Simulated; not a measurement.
The cell of CsGeBr3 in space group R3m. The cell is taken from the input geometry of an electronic-structure calculation (not necessarily at equilibrium).

```cif
data_structure
_symmetry_space_group_name_H-M 'P 1'
_symmetry_Int_Tables_number 1
_cell_length_a 7.9386
_cell_length_b 7.9386
_cell_length_c 10.0049
_cell_angle_alpha 90.000
_cell_angle_beta 90.000
_cell_angle_gamma 120.000
_cell_volume 546.04
loop_
_atom_site_label
_atom_site_type_symbol
_atom_site_fract_x
_atom_site_fract_y
_atom_site_fract_z
_atom_site_occupancy
Cs1 Cs 0.33333 0.66667 0.66797 1
Ge1 Ge 0.33333 0.66667 0.14375 1
Br1 Br 0.01546 0.50773 0.01320 1
Br2 Br 0.49227 0.98454 0.01320 1
Br3 Br 0.49227 0.50773 0.01320 1
Cs2 Cs 0.00000 0.00000 0.00130 1
Ge2 Ge 0.00000 0.00000 0.47708 1
Br4 Br 0.68213 0.84107 0.34654 1
Br5 Br 0.15893 0.31787 0.34654 1
Br6 Br 0.15893 0.84107 0.34654 1
Cs3 Cs 0.66667 0.33333 0.33464 1
Ge3 Ge 0.66667 0.33333 0.81042 1
Br7 Br 0.34880 0.17440 0.67987 1
Br8 Br 0.82560 0.65120 0.67987 1
Br9 Br 0.82560 0.17440 0.67987 1
```

Question: Take as void every point where the procrystal density (the sum of the densities of spherically averaged neutral Hartree-Fock atoms) is below 0.01 e/bohr³. From Rb on the atoms have core potentials, so only their outer electrons count. What do the voids look like?

Answer: The voids take about 48 % of the cell (260 Å³ of 546.0 Å³) and are bounded by about 390 Å² of surface per cell. Where they connect, they form a three-dimensional network.

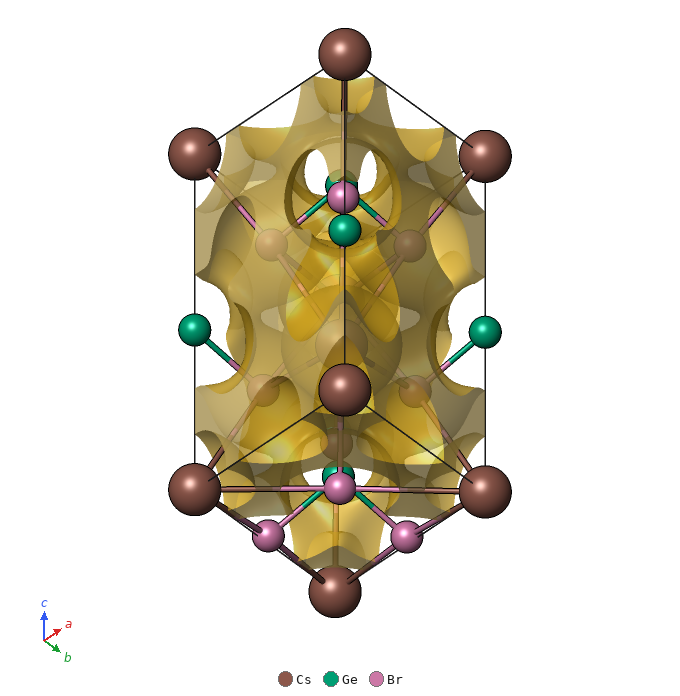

The voids drawn in 1×1×1 cells, view from a free direction. Pale faces close the region where the drawn box cuts it.

Cost: the PBE single point behind this (5 atoms in its input) took 13 s of wall time on one thread (processor not recorded). The program was a development build.
